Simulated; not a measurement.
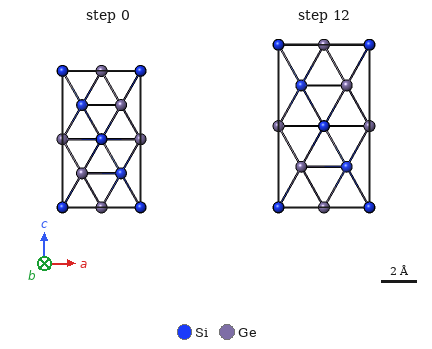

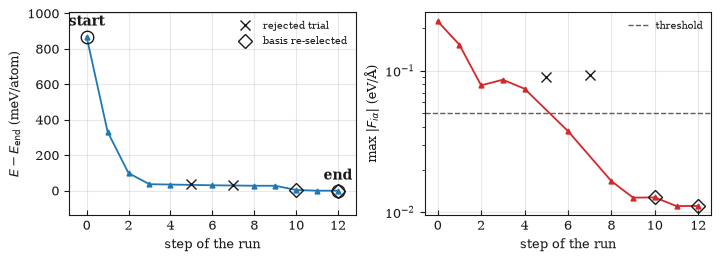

First and last geometry of a relaxation of crystalline SiGe2 (a generated structure, set up in Fddd) (coarse preliminary run), with the history of the run. Style: ball-and-stick. Shown: the conventional cell (4 times the calculation's cell), along the b axis. Lengths and directions refer to the drawn axes.

Case: Ti → Si on all its sites, cell and atoms relaxed.

These are results of DFT PBEsol, scalar-relativistic, plane waves, PAW, not measurements.

Input
```yaml
crystal:
  lattice:
    - [0.0, 4.0020534182, 3.9073687009]
    - [2.2879775356, 0.0, 3.9073687009]
    - [2.2879775356, 4.0020534182, 0.0]
  atoms:
    - { symbol: Si, position: [0.0, 0.0, 0.0] }
    - { symbol: Si, position: [0.25, 0.25, 0.25] }
    - { symbol: Ge, position: [0.66832677, 0.66832677, 0.33167323] }
    - { symbol: Ge, position: [0.33167323, 0.33167323, 0.66832677] }
    - { symbol: Ge, position: [0.58167323, 0.58167323, 0.91832677] }
    - { symbol: Ge, position: [0.91832677, 0.91832677, 0.58167323] }
basis:
  ecutwfc: 420
kpoints:
  mp_grid: { grid: [6, 6, 6] }
hamiltonian:
  xc: pbesol
scf:
  occupations: { method: gaussian, width: 0.1 }
output:
  forces: true
  stress: true
  eigenvalues: true
relax:
  adjacent_minimum: "off"
  f_tol: 0.05
  max_steps: 60
  cell: { stress_tol: 0.5 }
```

Command:
```bash
dft run input.yaml --threads 1 --pin off --max-ram 2560MiB --backend cpu --events-out ev --progress --plain --runs-dir out
```

> Did the run converge, and what did it change?

It converged. After 8 accepted moves (12 points after the start) the energy has fallen by 869 meV per atom. Largest force component: 0.22 eV/Å at the start, 0.011 eV/Å at the end. Pressure: 68.11 GPa at the start and −0.18 GPa at the end. The line search rejected the trial steps at points 5, 7 of the run, counted from 0. At 2 points the geometry stayed and the basis and grid were re-selected for the new cell (energy shift of 23.6 meV per atom at most each time). The largest moves relative to the cell, 0.045 Å, are those of Ge3, Ge4, Ge5 and Ge6. Ge5 goes along +b. Si stays in place. Cell: a 4.576 → 5.334 Å (+16.6 %), b 7.815 → 8.191 Å (+4.8 %), c 8.004 → 9.540 Å (+19.2 %). Volume +45.6 %. Some distances before and after: Ge3–Ge5 2.402 → 2.847 Å, Si1–Ge5 2.392 → 2.803 Å, Si1–Si2 3.022 → 3.415 Å, Si1–Ge3 2.639 → 3.023 Å. Among the angles between lasting bonds that change: Ge3–Si2–Ge3 149.0° → 154.3°, Ge3–Si2–Ge4 66.4° → 63.4°, Ge3–Si2–Ge6 74.5° → 77.1°. The space group stays Fddd (No. 70). The run took 86 s on 1 thread of Oxide Virtual Turin-like Processor (Zen 5), with other jobs on the host, peak memory 0.52 GiB.
